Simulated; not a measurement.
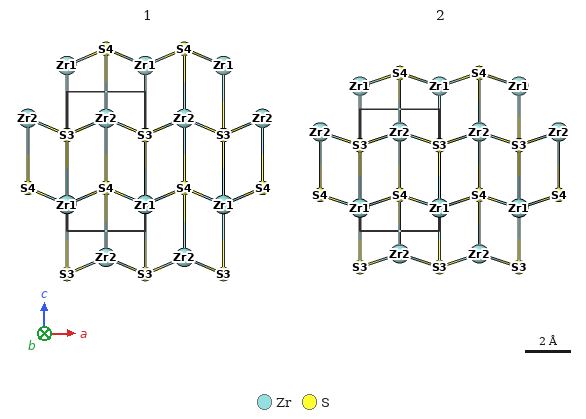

Two geometries of a crystal of ZrS (set up in P4/nmm), drawn at one scale. One is the start of a relaxation, the other its converged end. A ball-and-stick model of the cell of the calculation, repeated 2 × 1 × 1 with one cell outlined, seen along the b axis.

These are results of DFT PBE, scalar-relativistic, plane waves, PAW, not measurements. (plane-wave cutoff 420 eV; k-point mesh 12 × 12 × 8; occupations gaussian; smearing width 0.1 eV; no spin polarisation; cell and atoms relaxed; force threshold 0.005 eV/Å; at most 80 steps)

Q: Which of the two is the end point?

A: Structure 2 is the relaxed one. The largest moves relative to the cell, 0.073 Å, are those of S3 and S4. S4 goes along −c. Largest moves by element: S 0.073 Å, Zr 0.013 Å. Cell: a = b 3.550 → 3.607 Å (+1.6 %), c 6.310 → 5.530 Å (−12.4 %). Volume −9.5 %. Among the contacts that change: Zr2–S4 3.155 → 2.680 Å, Zr1–S3 3.155 → 2.680 Å, Zr1–S3 (another image) 3.155 → 2.851 Å, Zr2–S4 (another image) 3.155 → 2.851 Å. Among the angles between lasting bonds that change: S4–Zr1–S4 146.4° → 153.4°, Zr2–S3–Zr2 146.4° → 153.4°, S3–Zr1–S4 106.8° → 103.3°. The space group stays P4/nmm (No. 129). Over 8 accepted moves (9 points after the start) the energy falls by 88.6 meV per atom. Largest force component: 0.5 eV/Å at the start, 0.0039 eV/Å at the end. The pressure goes from −6.30 to 0.02 GPa. The SCF was repeated once at an unchanged geometry on a basis and grid sized afresh for the cell, which shifted the energy by 0.1 meV per atom at most. The run took roughly 2 core-minutes on a shared host.
